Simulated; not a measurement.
Be$_{16}$CuC$_{8}$ (cell with a defect)

Input

```
crystal:
  lattice:
    - [0.0, 4.3283951478, -4.3283951478]
    - [4.3283951478, 4.3283951478, 0.0]
    - [4.3283951478, 0.0, -4.3283951478]
  atoms:
    - { symbol: Be, position: [0.125, 0.125, 0.125] }
    - { symbol: Be, position: [0.125, 0.625, 0.125] }
    - { symbol: Be, position: [0.625, 0.125, 0.125] }
    - { symbol: Be, position: [0.625, 0.625, 0.125] }
    - { symbol: Be, position: [0.125, 0.125, 0.625] }
    - { symbol: Be, position: [0.125, 0.625, 0.625] }
    - { symbol: Be, position: [0.625, 0.125, 0.625] }
    - { symbol: Be, position: [0.625, 0.625, 0.625] }
    - { symbol: Be, position: [0.375, 0.375, 0.375] }
    - { symbol: Be, position: [0.375, 0.875, 0.375] }
    - { symbol: Be, position: [0.875, 0.375, 0.375] }
    - { symbol: Be, position: [0.875, 0.875, 0.375] }
    - { symbol: Be, position: [0.375, 0.375, 0.875] }
    - { symbol: Be, position: [0.375, 0.875, 0.875] }
    - { symbol: Be, position: [0.875, 0.375, 0.875] }
    - { symbol: Be, position: [0.875, 0.875, 0.875] }
    - { symbol: C, position: [0.5, 0.5, 0.0] }
    - { symbol: C, position: [0.5, 0.0, 0.0] }
    - { symbol: C, position: [1.0, 0.5, 0.0] }
    - { symbol: C, position: [1.0, 0.0, 0.0] }
    - { symbol: C, position: [0.5, 0.5, 0.5] }
    - { symbol: C, position: [0.5, 0.0, 0.5] }
    - { symbol: C, position: [1.0, 0.5, 0.5] }
    - { symbol: C, position: [1.0, 0.0, 0.5] }
    - { symbol: Cu, position: [0.7476353023, 0.7482158848, 0.7552986775], spin: 1.0 }
basis:
  ecutwfc: 420
  xc_grid: 2
kpoints:
  mp_grid: { grid: [3, 3, 3], shift: [0.0, 0.0, 0.0] }
hamiltonian:
  xc: pbe
scf:
  occupations: { method: gaussian, width: 0.02 }
output:
  forces: true
  stress: false
  eigenvalues: true
  populations: true
  write_density: true
  write_potential: true
  elf: true
  volumetric_format: npy
magnetization:
  spin_polarized: true
relax:
  adjacent_minimum: "off"
  f_tol: 0.02
  max_steps: 60
```

Run with:

```sh
dft run input.yaml --threads 4 --pin off --max-ram 8192MiB --backend cpu --events-out ev --progress --plain --runs-dir out
```

The fields are those of the relaxed geometry.

Spin-polarised.

Computed with DFT PBE, scalar-relativistic, plane waves, PAW.

What can the converged valence pseudo-density and electron localisation function tell about the bonding?

Answer. Be–C (1.74 Å): the density is about 0.77 e/Å³ at the midpoint; the ELF peaks at about 0.85 in the valence shell of C, 0.8 Å from its nucleus, and is about 0.85 at the midpoint.
Be–Cu (2.01 Å): ρ is about 0.5 e/Å³ halfway; the ELF is about 0.25 at the midpoint: no shared electron pair shows on this line.
Cu–C (2.20 Å): ρ is about 0.51 e/Å³ halfway; the ELF peaks at about 0.70 in the valence shell of C, 0.7 Å from its nucleus, and is about 0.25 at the midpoint.
Be–C (1.84 Å): ρ at the midpoint is about 0.66 e/Å³; the ELF peaks at about 0.85 in the valence shell of C, 0.8 Å from its nucleus, and is about 0.80 at the midpoint.

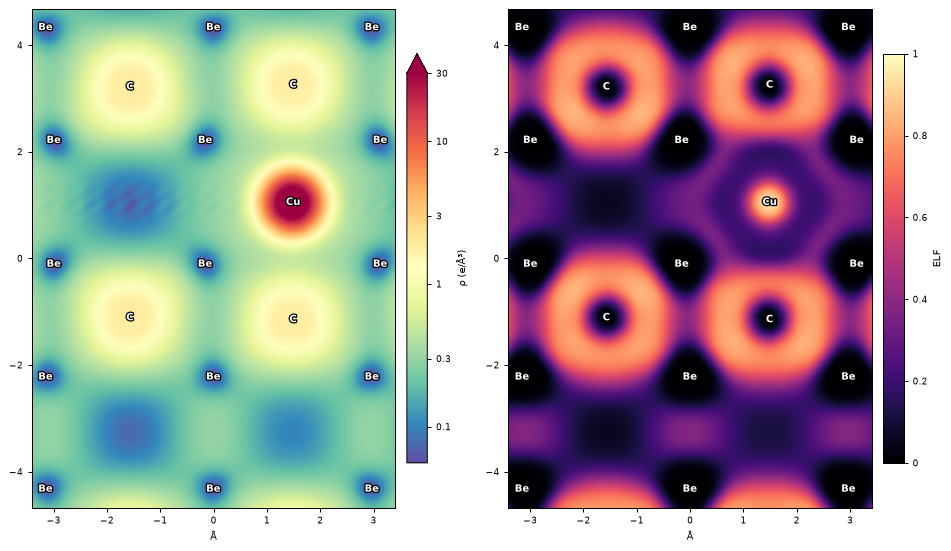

Computed valence pseudo-density and electron localisation function on the (11̄0) plane of the calculation cell, in this order. 

Time and hardware: the PBE relaxation behind this (25 atoms in its input) took 2 min of wall time on 4 threads of Arm Neoverse V1, with a peak memory of 0.74 GiB. The host was shared, so the time is rough. The program was a development build.
